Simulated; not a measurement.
# Ba2N: stress in a strained cell

Aim: deform Ba2N (equal xx and yy strain of -2 %) and compute stress, forces and field gradients with LAPW, PAW and all-electron datasets made for the crystal.

Method: DFT LDA, scalar-relativistic.

## (1) The starting structure

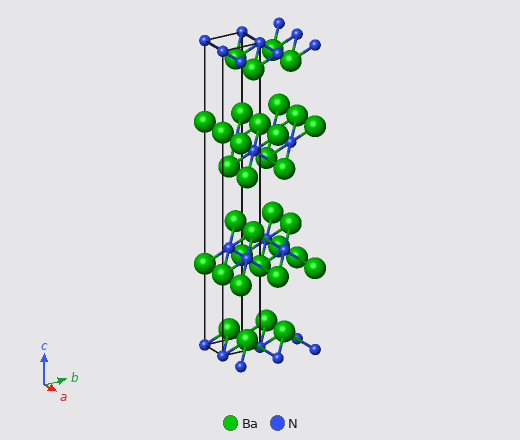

Start, viewed slightly off an axis; barium green, nitrogen blue. 2×2×1 cells are drawn. Atoms on the faces are drawn again on the opposite ones. The cell drawn here is the conventional one.

Coordinates:

```xyz
3
Lattice="1.9954 1.1520 7.3597 -1.9954 1.1520 7.3597 0.0000 -2.3041 7.3597" Properties=species:S:1:pos:R:3 pbc="T T T"
Ba    0.0000    0.0000    5.8929
Ba    0.0000    0.0000   16.1861
N     0.0000    0.0000    0.0000
```

Atoms are numbered in the order of the input: Ba1, Ba2, N3.

## (2) The deformed structure

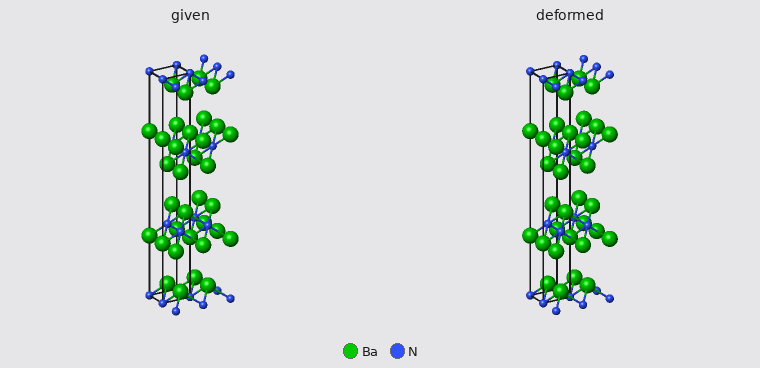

Given and deformed, at one scale.

Space group R-3m before, R-3m after.

## (3) All-electron LAPW

File input.yaml:

```yaml
crystal:
  lattice:
    - [1.9554911128, 1.1290033204, 7.35967]
    - [-1.9554911128, 1.1290033204, 7.35967]
    - [0.0, -2.2580066407, 7.35967]
  atoms:
    - { symbol: Ba, position: [0.2669, 0.2669, 0.2669] }
    - { symbol: Ba, position: [0.7331, 0.7331, 0.7331] }
    - { symbol: "N", position: [0.0, 0.0, 0.0] }
kpoints:
  mp_grid: { grid: [9, 9, 9] }
  band_path:
    path:
      - [0.0, 0.0, 0.0]
      - [0.5, 0.5, 0.5]
      - [0.8176447945, 0.1823552055, 0.5]
      - [0.5, -0.1823552055, 0.1823552055]
      - [0.5, 0.0, 0.0]
      - [0.0, 0.0, 0.0]
      - [0.3411776027, -0.3411776027, 0.0]
      - [0.6588223973, 0.0, 0.3411776027]
      - [0.5, 0.0, 0.5]
    npoints: 5
scf:
  occupations: { method: fermi_dirac, width: 0.02 }
hamiltonian:
  xc: lda
  pseudopotentials: { kind: all_electron, lapw: { basis_error: 0.001 } }
output:
  forces: true
  stress: true
  eigenvalues: true
```

Launch:

```
> dft run input.yaml --threads 1 --pin off --max-ram 4096MiB --backend cpu --events-out ev --progress --plain --runs-dir out
```

The program printed (excerpt; [...] marks lines left out):

```text
LAPW: plane waves up to 7.244 Å⁻¹, error target 1.0e-3 eV per atom; small_component_spin mean_spin; N in spheres of 1.247 Å, 5 of its electrons in bands, Dirac shells []; Ba in spheres of 1.446 Å, 28 of its electrons in bands, Dirac shells []
[...]
Pseudopotentials: kind: all_electron
Pseudopotential: Ba, LAPW, valence charge 28, Koelling and Harmon's equation, gaussian nucleus
Pseudopotential: N, LAPW, valence charge 5, Koelling and Harmon's equation, gaussian nucleus
Functional definition: SPW92
[...]
Crystal: 3 atoms, lattice volume = 97.490 Å³
Basis set: ecut = 199.91764436274158 eV, 611 PW (Γ), FFT grids on a1−a3, a2−a3, a3, exchange–correlation at level 2
Bands: 37, of which v1, the nominal top of the filled ones, is band 31 counted from 1 (30 counted from 0)
Symmetry: 12 space group operations
Space group: R-3m (ITA 166), of the structure as read, at distance tolerance 4.6e-5 Å
k-points: 85 of 729
[...]
SCF iter   1: F=—  HF=-443893.048989 eV  |F-HF|=—  |Δ(HF+E_count)|=         —  Δρ=6.66e-2  dr2=1.94e1  ethr=3.19e-2  ⟨swp⟩=2.0  Hψ=20615  notcnv=0
[...]
the basis was enlarged: its passes take 5.9 MiB over the memory plan, 1 of 1 planned eigensolver slots
[...]
SCF iter  11: F=-443886.762643 eV  HF=-443886.762643 eV  |F-HF|=3.90e-8  |Δ(HF+E_count)|=   3.81e-8  Δρ=1.86e-6  dr2=1.14e-8  ethr=3.88e-10  ⟨swp⟩=2.9  Hψ=10371  notcnv=0
[...]
NSCF: frozen V_eff on 41 k-points
SCF converged after 11 iterations
Free energy (F): -443886.762643 eV
[...]
E sigma→0 (E₀):  -443886.760950 eV
Entropy (-TS):   -0.003386 eV (-1.129 meV/atom)
Fermi energy:    10.666945 eV
[...]
--- Forces (eV/Å), atoms counted from 1 ---
  atom   1  Ba     0.00000000     0.00000000     0.06807998
  atom   2  Ba     0.00000000    -0.00000000    -0.06807998
  atom   3  N      0.00000000     0.00000000    -0.00000000
[...]
--- Stress (GPa, compression-positive) ---
       -0.915571       0.000000       0.000000
        0.000000      -0.915571       0.000000
        0.000000       0.000000      -0.255180
  P = ⅓ Tr σ = -0.6954 GPa (-6.954 kbar)
--- Band table (eV; the first three rows and the last of 85) ---
[...]
```

It took 60 s on 1 thread of Arm Neoverse V2, shared host; peak memory 0.56 GiB.

Result: pressure -0.70 GPa; no gap; largest force 0.068 eV/Å.

## (4) Frozen-core PAW

File input.yaml:

```yaml
crystal:
  lattice:
    - [1.9554911128, 1.1290033204, 7.35967]
    - [-1.9554911128, 1.1290033204, 7.35967]
    - [0.0, -2.2580066407, 7.35967]
  atoms:
    - { symbol: Ba, position: [0.2669, 0.2669, 0.2669] }
    - { symbol: Ba, position: [0.7331, 0.7331, 0.7331] }
    - { symbol: "N", position: [0.0, 0.0, 0.0] }
kpoints:
  mp_grid: { grid: [9, 9, 9] }
scf:
  occupations: { method: fermi_dirac, width: 0.02 }
hamiltonian:
  xc: lda
  pseudopotentials: { kind: paw }
output:
  forces: true
  stress: true
  eigenvalues: true
  efg: { contact_densities: true }
  write_density: true
  write_potential: true
  elf: true
  volumetric_format: npy
```

Launch:

```
> dft run input.yaml --threads 1 --pin off --max-ram 4096MiB --backend cpu --events-out ev --progress --plain --runs-dir out
```

The program printed:

```text
basis.fft_grid_basis auto: the FFT boxes are laid along the combinations [[1, -1, 0], [0, 1, 0], [0, -1, 1]] of the cell's own vectors, 3.911, 7.698 and 3.911 Å long. The dense box has 27×54×27 points. Along the cell's own vectors, as sized, it would have 54×54×54, 4.00 times as many. Of the 12 symmetry operations that the crystal satisfies within crystal.symmetry.tolerance (time reversal apart; of a slab, those that keep its plane) the dense box along the cell's own vectors carries 12, and the one as laid loses 8 of those. basis.fft_grid_basis: typed keeps the cell's own vectors: state it where this run's energies or levels are differenced outside the engine with another run's, or held beside a run that keeps those vectors. Those combinations have planes normal to reciprocal vector 3, as the cell's own vectors have. Each planar average written beside output.write_density, output.write_potential has a row for each plane of the box: 27. The volumetric files lie along those combinations, not along the cell's own vectors: a cube or XSF file states them, and fields.json those of NumPy files.
Ba: output.efg is read without spin–orbit coupling, which moves field gradients at and beside such atoms by some per cent and up to a factor of two; PAW files take it under magnetization.noncollinear and magnetization.spin_orbit
Engine: dft
Pseudopotentials: kind: paw
Pseudopotential: Ba, paw, valence charge 10, recommended cutoff 420 eV (normal)
Pseudopotential: N, paw, valence charge 5, recommended cutoff 420 eV (normal)
[... 1 set-up line as earlier in the session ...]
  exchange = slater_x
  correlation = pw_c
Crystal: 3 atoms, lattice volume = 97.490 Å³
Basis set: ecut = 420 eV, 1939 PW (Γ), FFT grids on a1−a2, a2, −a2+a3
Bands: 17, of which v1, the nominal top of the filled ones, is band 13 counted from 1 (12 counted from 0)
[... 2 set-up lines as earlier in the session ...]
k-points: 85 of 729
Non-local potential: Ba, projectors of the file, l = 0: 3, l = 1: 2, l = 2: 2, l = 3: 2
Non-local potential: N, projectors of the file, l = 0: 2, l = 1: 2, l = 2: 1
PAW form: soft (Blöchl's): semilocal exchange-correlation on the pseudo side does not see the compensation charge
PAW frozen core: Ba, regenerated for the run's functional, and the local potential with it (the file was generated under x = pbe(κ = 0.804, μ = 0.2195149727645171), c = pbe(β = 0.06672455060314922))
PAW frozen core: N, regenerated for the run's functional, and the local potential with it (the file was generated under x = pbe(κ = 0.804, μ = 0.2195149727645171), c = pbe(β = 0.06672455060314922))
PAW one-centre angular grid: Ba, 194 points (default); XC on 64 Gauss nodes
PAW one-centre angular grid: N, 110 points (default); XC on 64 Gauss nodes
Initial density: superposition of atomic densities (neutral atoms: chi_scale 0, normalization atom), corrected by the library's trained network
Initial wavefunctions: pseudopotential atomic-orbital guess
Functional: x = slater, c = lda
SCF iter   1: F=—  HF=-11934.779218 eV  |F-HF|=—  |Δ(HF+E_count)|=         —  Δρ=1.25e-2  dr2=2.52e-1  ethr=1.77e-3  ⟨swp⟩=8.0  Hψ=9478  notcnv=0
preconditioner: auto → Kerker (q_TF=auto, 2.175 Å⁻¹)  [metal: Δε(μ)=0.026 eV  Ē_g=10.930 eV  σ=0.020 eV  W_gap=0.31  n_scr=16 (ndim 8)  ℏωp=17.2 eV  f_vac=0.000  D(μ)=2.62/eV (n_scr^D=22)]
SCF iter   2: F=—  HF=-11934.743254 eV  |F-HF|=—  |Δ(HF+E_count)|=   3.60e-2  Δρ=6.30e-3  dr2=2.94e-2  ethr=1.01e-3  ⟨swp⟩=2.8  Hψ=2893  notcnv=0  defer=6
SCF iter   3: F=—  HF=-11934.737908 eV  |F-HF|=—  |Δ(HF+E_count)|=   5.35e-3  Δρ=1.86e-3  dr2=3.09e-3  ethr=1.18e-4  ⟨swp⟩=2.4  Hψ=2162  notcnv=0  defer=6
SCF iter   4: F=—  HF=-11934.737376 eV  |F-HF|=—  |Δ(HF+E_count)|=   5.32e-4  Δρ=3.43e-4  dr2=2.28e-4  ethr=1.24e-5  ⟨swp⟩=2.9  Hψ=2266  notcnv=0  defer=6
SCF iter   5: F=—  HF=-11934.737384 eV  |F-HF|=—  |Δ(HF+E_count)|=   8.07e-6  Δρ=1.03e-4  dr2=2.82e-5  ethr=9.11e-7  ⟨swp⟩=2.0  Hψ=1695  notcnv=0  defer=6
SCF iter   6: F=—  HF=-11934.737385 eV  |F-HF|=—  |Δ(HF+E_count)|=   8.51e-7  Δρ=3.14e-5  dr2=3.86e-6  ethr=1.13e-7  ⟨swp⟩=1.2  Hψ=1459  notcnv=0  defer=6
SCF iter   7: F=—  HF=-11934.737384 eV  |F-HF|=—  |Δ(HF+E_count)|=   6.17e-7  Δρ=5.62e-6  dr2=1.01e-7  ethr=4.00e-10  ⟨swp⟩=8.2  Hψ=10860  notcnv=0
SCF iter   8: F=-11934.737384 eV  HF=-11934.737384 eV  |F-HF|=3.35e-9  |Δ(HF+E_count)|=   9.61e-9  Δρ=1.64e-6  dr2=6.32e-9  ethr=4.00e-10  ⟨swp⟩=7.7  Hψ=8601  notcnv=0
SCF 1 converged in 8 iterations: F = -11934.737384 eV  dr2 = 6.32e-9
SCF converged after 8 iterations
Free energy (F): -11934.737384 eV
Harris-Foulkes:  -11934.737384 eV  (|F-HF|=3.35e-9)
Internal energy: -11934.734000 eV  (E = F + TS)
E sigma→0 (E₀):  -11934.735692 eV
Entropy (-TS):   -0.003384 eV (-1.128 meV/atom)
Fermi energy:    8.274796 eV
--- Per-component energies (eV) ---
  E_band       = -98.791966
  E_kinetic    = 467.701136
  E_local      = -1192.691426  (includes V_loc(G=0)·N_el)
  E_nonlocal   = 168.297926
  E_hartree    = 451.740776
  E_xc         = -394.074153
  E_vxc        = -348.875362  (∫ρ·V_xc dr)
  E_paw        = -10233.065120  (= ΣΔE_a)
  E_vpaw       = -96.703315  (= ΣTr[D̂ρ^β])
  E_aug_tail   = 0.000081  (compensation charges beyond the density's cutoff)
  E_ewald      = -1203.288295
  E_core_change = 0.645075  (= ΣΔE_core)
  E_smearing   = -0.003384  (= −TS)
  E_closure    = 0.000000  (closes the sum)
  Σ components = -11934.737384   (vs F -11934.737384, Δ=0.00e0)
--- Forces (eV/Å), atoms counted from 1 ---
  atom   1  Ba     0.00000000     0.00000000     0.06936094
  atom   2  Ba     0.00000000    -0.00000000    -0.06936094
  atom   3  N      0.00000000     0.00000000     0.00000000
  max |Σ_I F_I| component: 1.39e-17 eV/Å
--- Stress (GPa, compression-positive) ---
       -0.922643       0.000000       0.000000
        0.000000      -0.922643       0.000000
        0.000000       0.000000      -0.264741
  P = ⅓ Tr σ = -0.7033 GPa (-7.033 kbar)
--- PAW observables at the nuclei: V_zz in 10²¹ V/m², potentials from the cell's mean, atoms counted from 1 ---
  atom   1  Ba V_zz =    -7.136839   η = 0.0000   by run symmetry: allowed
            electrostatic potential = -9623.444438 V   contact ρ = 2057523.717002 e/Å³
  atom   2  Ba V_zz =    -7.136839   η = 0.0000   by run symmetry: allowed
            electrostatic potential = -9623.444438 V   contact ρ = 2057523.717002 e/Å³
  atom   3  N  V_zz =    +0.201682   η = 0.0000   by run symmetry: allowed
            electrostatic potential = -517.007942 V   contact ρ = 1393.762163 e/Å³
--- Band table (eV; the first three rows and the last of 85) ---
  k-point 0: bands = ["-19.8045", "-19.5906", "-6.4285", "-4.4202", "-4.4202", "-4.3816", "-4.2925", "-4.2925", "-2.5513", "5.2856", "6.1251", "6.1251", "6.8155", "9.9027", "10.2166", "10.7688", "10.7688"]
  k-point 1: bands = ["-19.7809", "-19.5785", "-6.4030", "-4.6571", "-4.4842", "-4.4836", "-4.3481", "-4.3027", "-2.4567", "5.5137", "5.9060", "6.1941", "7.2938", "9.7151", "10.1042", "10.5946", "10.9620"]
  k-point 2: bands = ["-19.7187", "-19.5494", "-6.3841", "-5.1061", "-4.7899", "-4.6182", "-4.3689", "-4.3502", "-2.3856", "5.6992", "6.1940", "6.3417", "7.8182", "9.1247", "10.1291", "10.6553", "11.1029"]
  k-point 84: bands = ["-19.7759", "-19.5839", "-6.3533", "-4.6905", "-4.4894", "-4.4826", "-4.4139", "-4.3038", "-2.4093", "5.4404", "6.0888", "6.1966", "7.5934", "9.0846", "9.6997", "11.0591", "11.0809"]
```

It took 13 s on 1 thread of Arm Neoverse V2, shared host; peak memory 0.46 GiB.

This run gives: pressure -0.70 GPa; no gap; largest force 0.069 eV/Å; Vzz Ba1 -7.14 (η = 0.00), N3 0.20 (η = 0.00) (10²¹ V/m²).

The fields are shown in the conventional cell of this run's space group, carried over from its grid by interpolation.

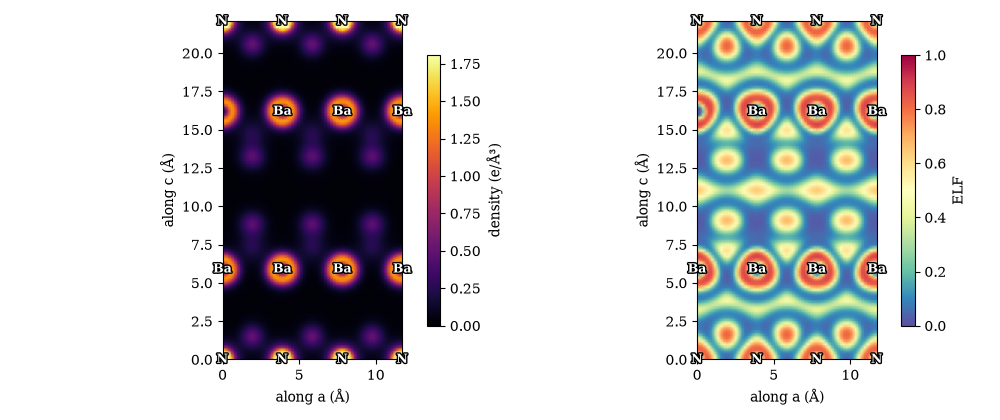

Density (left) and ELF (right) in a lattice plane of the grid's cell (edges 3.91 and 22.08 Å, at 0.000 of the third edge), which holds Ba and N. Only atoms in the plane are labelled; the density scale stops at 1.81 e/Å³. Both are smooth fields of the valence electrons: close to the nuclei they are not physical.

Outside the cores ELF peaks at 0.83 in the shell around N, 0.7 Å from N; 0.64 between the atoms, 3.2 Å from Ba.

## (5) Datasets made for this crystal

Edit input.yaml of step 4 so:

```diff
@@ -15,3 +15,3 @@
   xc: lda
-  pseudopotentials: { kind: paw }
+  pseudopotentials: { kind: all_electron, datasets: crystal }
 output:
@@ -21,5 +21 @@
   efg: { contact_densities: true }
-  write_density: true
-  write_potential: true
-  elf: true
-  volumetric_format: npy
```

Launch:

```
> dft run input.yaml --threads 1 --pin off --max-ram 4096MiB --backend cpu --events-out ev --progress --plain --runs-dir out
```

The program printed (excerpt; [...] marks lines left out):

```text
[...]
Ba: output.efg is read without spin–orbit coupling, which moves field gradients at and beside such atoms by some per cent and up to a factor of two; PAW files take it under magnetization.noncollinear and magnetization.spin_orbit
[...]
[... 1 set-up line as earlier in the session ...]
Pseudopotential: Ba, paw, valence charge 10, recommended cutoff 260 eV (normal), Koelling and Harmon's equation, gaussian nucleus
Pseudopotential: N, paw, valence charge 5, recommended cutoff 260 eV (normal), Koelling and Harmon's equation, gaussian nucleus
[... 1 set-up line as earlier in the session ...]
[...]
Crystal: 3 atoms, lattice volume = 97.490 Å³
Basis set: ecut = 260 eV, 937 PW (Γ), FFT grids on a1−a3, a2−a3, a3
Bands: 17, of which v1, the nominal top of the filled ones, is band 13 counted from 1 (12 counted from 0)
[... 1 set-up line as earlier in the session ...]
[...]
--- Stress (GPa, compression-positive) ---
       -0.918854       0.000000       0.000000
        0.000000      -0.918854       0.000000
        0.000000       0.000000      -0.258148
  P = ⅓ Tr σ = -0.6986 GPa (-6.986 kbar)
--- PAW observables at the nuclei: V_zz in 10²¹ V/m², potentials from the cell's mean, atoms counted from 1 ---
  atom   1  Ba V_zz =    -7.227008   η = 0.0000   by run symmetry: allowed
            electrostatic potential = -9618.438621 V   contact ρ = 2057109.120079 e/Å³
  atom   2  Ba V_zz =    -7.227008   η = 0.0000   by run symmetry: allowed
            electrostatic potential = -9618.438621 V   contact ρ = 2057109.120079 e/Å³
  atom   3  N  V_zz =    +0.201203   η = 0.0000   by run symmetry: allowed
            electrostatic potential = -514.977121 V   contact ρ = 1394.018555 e/Å³
--- Band table (eV; the first three rows and the last of 85) ---
  k-point 0: bands = ["-17.4114", "-17.1975", "-4.0359", "-2.0279", "-2.0279", "-1.9900", "-1.8999", "-1.8999", "-0.1582", "7.6777", "8.5170", "8.5170", "9.2082", "12.2950", "12.6092"]
[...]
```

It took 23 s on 1 thread of Arm Neoverse V2, shared host; peak memory 0.74 GiB.

This run gives: pressure -0.70 GPa; no gap; largest force 0.068 eV/Å; Vzz Ba1 -7.23 (η = 0.00), N3 0.20 (η = 0.00) (10²¹ V/m²).

## (6) Stress and forces compared

Stress (GPa, compression positive):

```csv
method,xx,yy,zz,yz,xz,xy
LAPW,-0.92,-0.92,-0.26,0.00,0.00,0.00
PAW,-0.92,-0.92,-0.26,0.00,0.00,0.00
crystal datasets,-0.92,-0.92,-0.26,0.00,0.00,0.00
```

Forces (eV/Å):

| atom | LAPW x | LAPW y | LAPW z | PAW x | PAW y | PAW z | crystal datasets x | crystal datasets y | crystal datasets z |
| --- | --- | --- | --- | --- | --- | --- | --- | --- | --- |
| Ba1 | 0.000 | 0.000 | 0.068 | 0.000 | 0.000 | 0.069 | 0.000 | 0.000 | 0.068 |
| Ba2 | 0.000 | 0.000 | -0.068 | 0.000 | 0.000 | -0.069 | 0.000 | 0.000 | -0.068 |
| N3 | 0.000 | 0.000 | 0.000 | 0.000 | 0.000 | 0.000 | 0.000 | 0.000 | 0.000 |

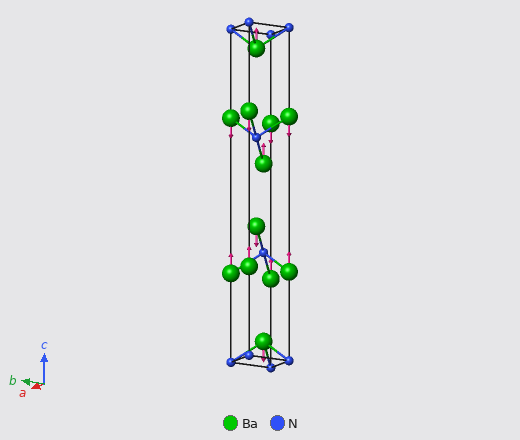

Forces of the LAPW run as arrows; the longest is 0.068 eV/Å.

```
          method  pressure (GPa)  largest force (eV/Å)  Vzz Ba1 (10²¹ V/m²)  Vzz N3 (10²¹ V/m²)  SCF cycles, all passes
            LAPW           -0.70                 0.068                    –                   –                      11
             PAW           -0.70                 0.069                -7.14                0.20                       8
crystal datasets           -0.70                 0.068                -7.23                0.20                      13
```

## (7) What came out

| quantity | value |
| --- | --- |
| pressure | LAPW -0.70, PAW -0.70, crystal datasets -0.70 GPa |
| largest shear or deviatoric stress (LAPW) | 0.44 GPa |

What this shows: The largest part of the stress beyond the pressure is 0.44 GPa in size, in the zz component; the atoms are carried along and not relaxed. No run of the undeformed cell stands beside it, so the pressure holds what the given cell had before the change. PAW: stress within 0.01 GPa of LAPW, forces within 1 meV/Å. Crystal datasets: stress within 0.01 GPa of LAPW, forces within 1 meV/Å. Spin-orbit coupling is left out, though the cell holds Ba; in elements this heavy it can shift bands and gaps by tenths of an eV.
